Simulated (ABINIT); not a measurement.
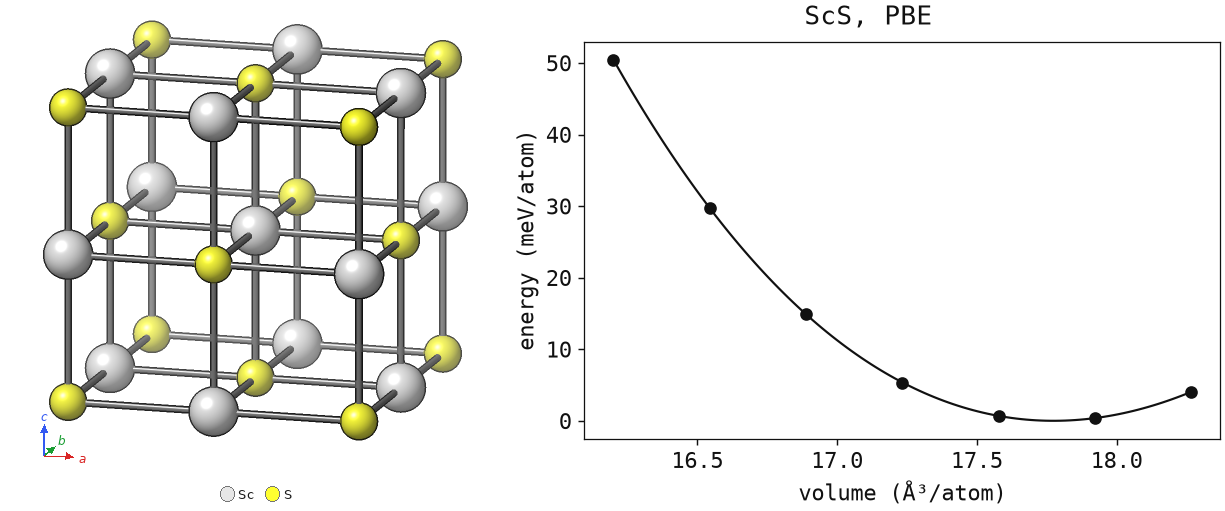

The picture above shows the energy against volume for ScS, space group Fm-3m (No. 225). The conventional cell is drawn beside the plot.

The given structure:
```xyz
2
Lattice="0.0000 2.5830 2.5830 2.5830 0.0000 2.5830 2.5830 2.5830 0.0000" Properties=species:S:1:pos:R:3 pbc="T T T"
Sc    2.5830    2.5830    2.5830
S     0.0000    0.0000    0.0000
```

Method: plane-wave DFT, no spin polarisation; energies at scaled volumes of the given cell, shape and fractions fixed, counted from the fit's minimum, third-order Birch-Murnaghan fit (ABINIT 10.8.3). Level: PBE.

```csv
setting,value
k mesh,9×9×9
occupations,Fermi–Dirac
smearing width,0.05 eV
potentials,JTH PAW PBE v2.0
wave cutoff,408.2 eV
program settings,ecut fine grid 816.342 eV
```

This calculation gives: equilibrium volume 17.77 Å³/atom and bulk modulus 99.3 GPa.

Now the level changes from PBE to AM05. The second calculation uses wave cutoff 544.2277 eV. What happens?

The equilibrium volume falls from 17.77 to 17.06 Å³/atom (−4.0 %) and the bulk modulus rises from 99.3 to 108.0 GPa (+8.8 %).

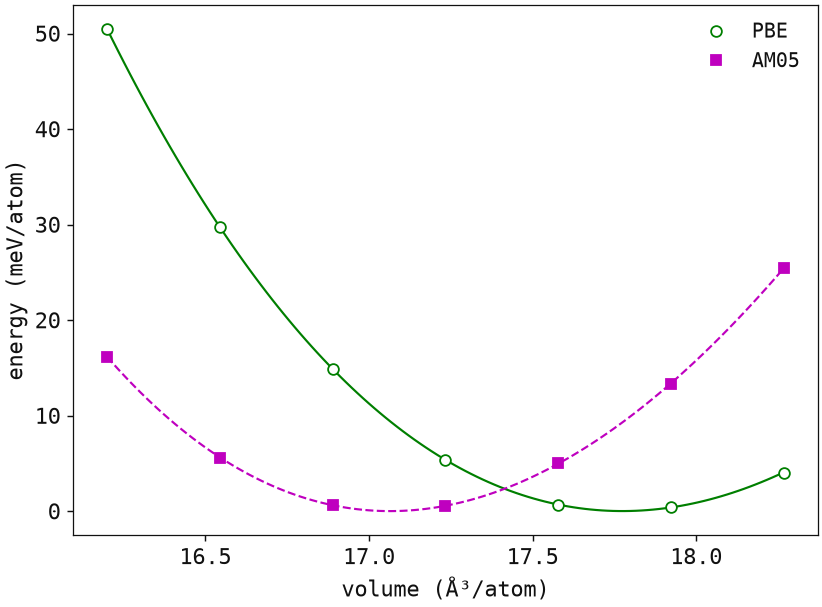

The two results together.

For PBE, limits of the calculation: pressures at fixed basis lie under the slope of the energies; the cutoff is too low for a sound stress, which is left out.

For AM05, limits of the calculation: pressures at fixed basis lie under the slope of the energies.

V0 and the bulk modulus come from third-order Birch–Murnaghan fits.

Wall-clock times with 2 atoms in the input: PBE equation of state, 68 s; AM05 equation of state, 2.1 min. They ran on one thread of Arm Neoverse V1. Launch command: `abinit run.abi > log 2>&1`. This isn't a like-for-like benchmark. The hosts were shared with other jobs, which can slow a run.
